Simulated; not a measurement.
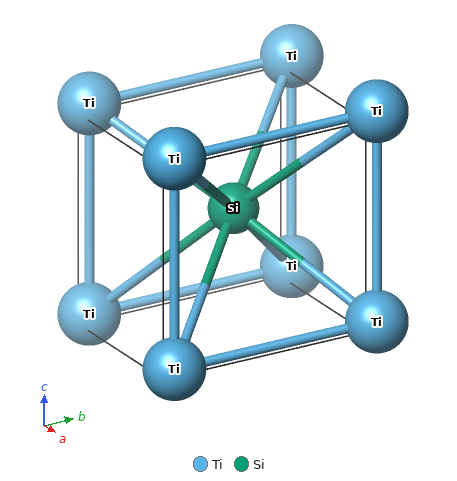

We look at a ball-and-stick model of the crystal slightly off an axis. The frame is the simulation cell; atoms at its boundary are shown with their periodic copies.

Full input:
```yaml
crystal:
  lattice:
    - [3.798949, 0.0, 0.0]
    - [0.0, 1.806697, 2.139481]
    - [0.0, -1.806697, 2.139481]
  atoms:
    - { symbol: Ti, position: [0.0236907629, 0.044836, 0.044836] }
    - { symbol: Si, position: [0.5, 0.556664, 0.556664] }
basis:
  ecutwfc: 420
kpoints:
  mp_grid: { grid: [12, 16, 16] }
hamiltonian:
  xc: pbesol
scf:
  occupations: { method: gaussian, width: 0.1 }
output:
  forces: true
  stress: true
  eigenvalues: true
  populations: true
```
Run as:
```sh
dft run input.yaml --threads 1 --pin off --max-ram 1331MiB --backend cpu --events-out ev --progress --plain --runs-dir out
```

The calculation: unnamed code, DFT PBEsol, scalar-relativistic, plane waves, PAW, with plane waves up to 420 eV, 12×16×16 k-mesh, Gaussian smearing of 0.1 eV, no spin polarisation.

What does the calculation say: metal or gapped?

No gap: in this calculation bands cross the Fermi level.

Would the cell expand or shrink if it could?

The computed pressure is -3.9 GPa (stretched: it would shrink). The stress isn't hydrostatic: its largest component is 5.2 GPa in size.

Starting structure: a structure listed in the Materials Project. The cell was then strained or its atoms displaced on purpose. The program was used for an electronic-structure calculation on it.

At this level of theory the cell isn't at rest (forces up to 0.7 eV/Å), so its distances can differ from those at equilibrium, the more so the softer the solid.

The PBEsol single point behind this (2 atoms in its input) took 29 s (wall time) on one thread (processor not recorded). The program was a development build.
